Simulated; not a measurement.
System: a (001) slab cut from Ga (C2/c), 8 atoms in the cell. Starting structure of the relaxation:

```xyz
8
Lattice="2.8080 0.0000 0.0000 -1.4040 4.0298 0.0000 0.0000 0.0000 26.8512" Properties=species:S:1:pos:R:3 pbc="T T T"
Ga    0.1332    1.0804    7.5000
Ga    1.6261    2.9494    9.1930
Ga    0.3109    1.0804   10.8861
Ga   -1.0043    2.9494   12.5791
Ga    0.4885    1.0804   14.2721
Ga   -0.8267    2.9494   15.9651
Ga    0.6662    1.0804   17.6582
Ga   -0.6490    2.9494   19.3512
```

Method: DFT PBE, scalar-relativistic, plane waves, PAW, no spin polarisation, 13×9×1 k mesh, 420 eV cutoff, Gaussian smearing of 0.1 eV.

What does the potential across the slab give for the work function?

The work function is 3.89 eV, the same on both faces. The two vacuum levels agree, so the slab has no net dipole along its normal. The outermost atoms are 11.4 Å apart, which leaves 15.5 Å of vacuum in a cell 26.9 Å high.

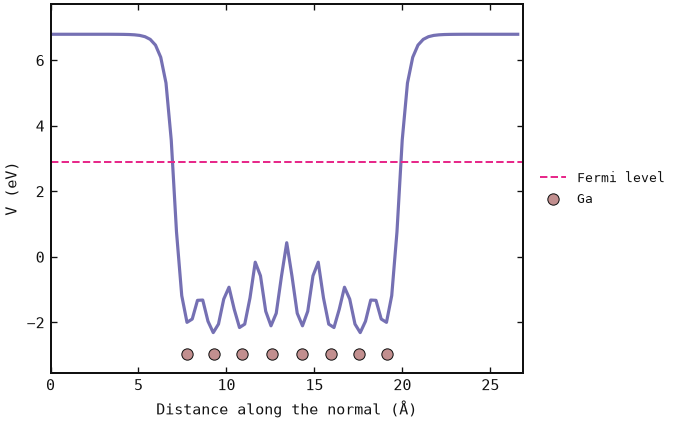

Plane-averaged electrostatic potential energy of an electron across the slab; circles at the bottom mark the heights of the atoms (positions after relaxation).

Time and hardware: the PBE relaxation behind this (8 atoms in its input) took 4 min of wall time on one thread (processor not recorded). The program was a development build.
